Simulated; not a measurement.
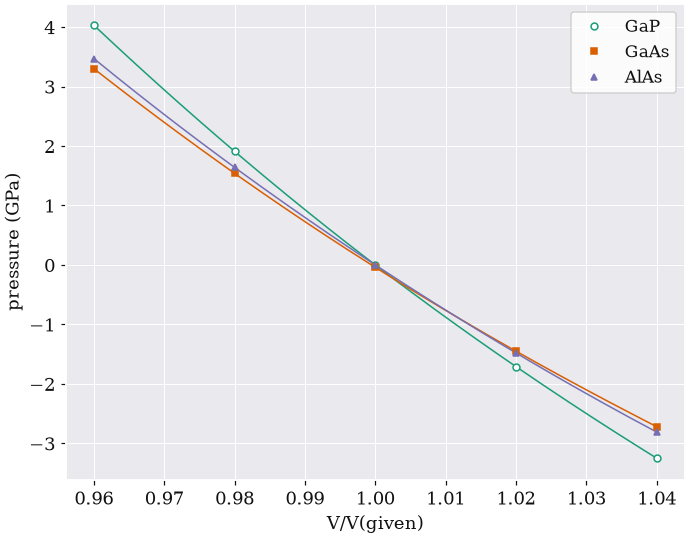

The plot gives the computed pressure against V/V(given), with one curve for each compound, for AlAs, GaAs and GaP (all in space group F-43m (No. 216)).

Computed with an electronic-structure code: plane-wave density functional theory, PAW datasets, Gaussian smearing 0.05 eV: equation of state, the given zero-pressure cell scaled in volume with shape and atoms relaxed (as far as symmetry leaves them free). Level: r2SCAN with D3(BJ)-ATM, no spin polarisation.

- exact exchange fraction: 0
- fraction rule: fixed
- exchange screening: 0 1/Å
- wave cutoff: 500 eV
- k mesh: 8×8×8

V(given) differs: GaP 20.04 Å³/atom, GaAs 22.50 Å³/atom, AlAs 22.64 Å³/atom.

Tabulate the plotted points.

GaP:
```tsv
V/V(given)	pressure (GPa)
0.96	4.03
0.98	1.91
1.00	0.00
1.02	-1.71
1.04	-3.25
```

GaAs:
```tsv
V/V(given)	pressure (GPa)
0.96	3.30
0.98	1.54
1.00	-0.04
1.02	-1.45
1.04	-2.72
```

AlAs:
```tsv
V/V(given)	pressure (GPa)
0.96	3.47
0.98	1.64
1.00	0.00
1.02	-1.48
1.04	-2.81
```

Cost: 15 of the runs behind this (inputs of 2 atoms) took 1.2 to 2.4 s of wall time each (median 1.5 s), on 4 threads of Arm Neoverse V1. The hosts were shared with other jobs. The program was a development build.
